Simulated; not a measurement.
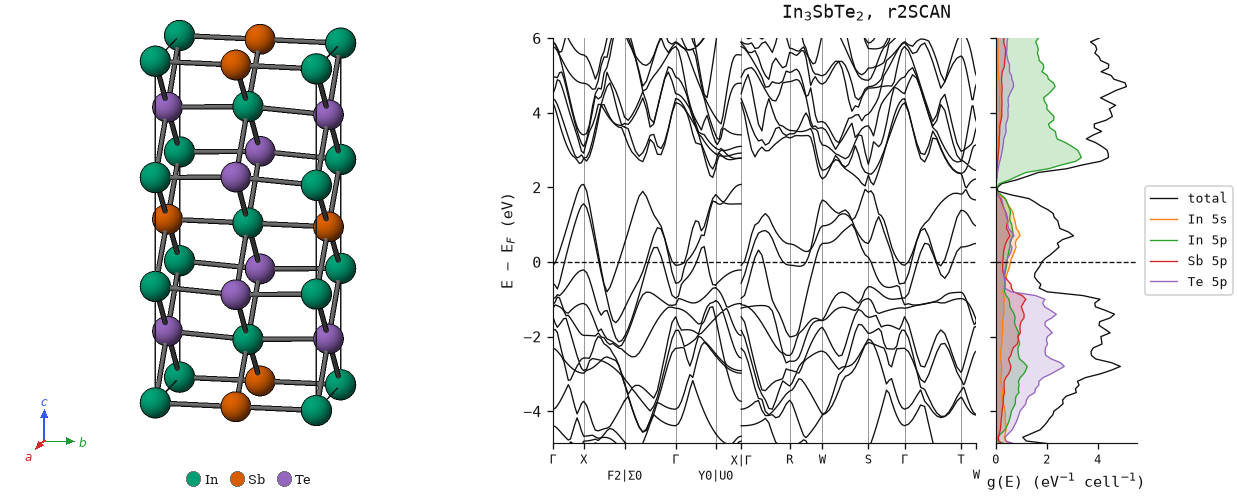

Write a caption that states what the plot shows.

Band structure and density of states of In3SbTe2, space group Immm, 6 atoms in the cell, beside the structure. Computed with an electronic-structure code: DFT r2SCAN, scalar-relativistic, plane waves, PAW, no spin polarisation, 10×10×10 k mesh, 500 eV cutoff, Gaussian smearing of 0.1 eV. Energies are counted from the Fermi level. The partial curves are projected on Löwdin-orthogonalised atomic shells.

A metal: 3 bands cross the Fermi level along this path. Bands cross the Fermi level on Γ–X, X–F2, Σ0–Γ, Γ–Y0, Γ–R, R–W, S–Γ and Γ–T, and not on U0–X, W–S and T–W. At W the nearest levels lie 1.56 eV below and 0.50 eV above the Fermi level. The density of states at the Fermi level is about 1.9 per eV and cell (mean within 0.25 eV), or 0.31 per atom.

Timing: the r2SCAN single point behind this (6 atoms in its input) took 6.8 min (wall time) on one thread of Intel Xeon Platinum 8488C (Sapphire Rapids), with a peak memory of 2.3 GiB. The host was shared, and the program was a development build.
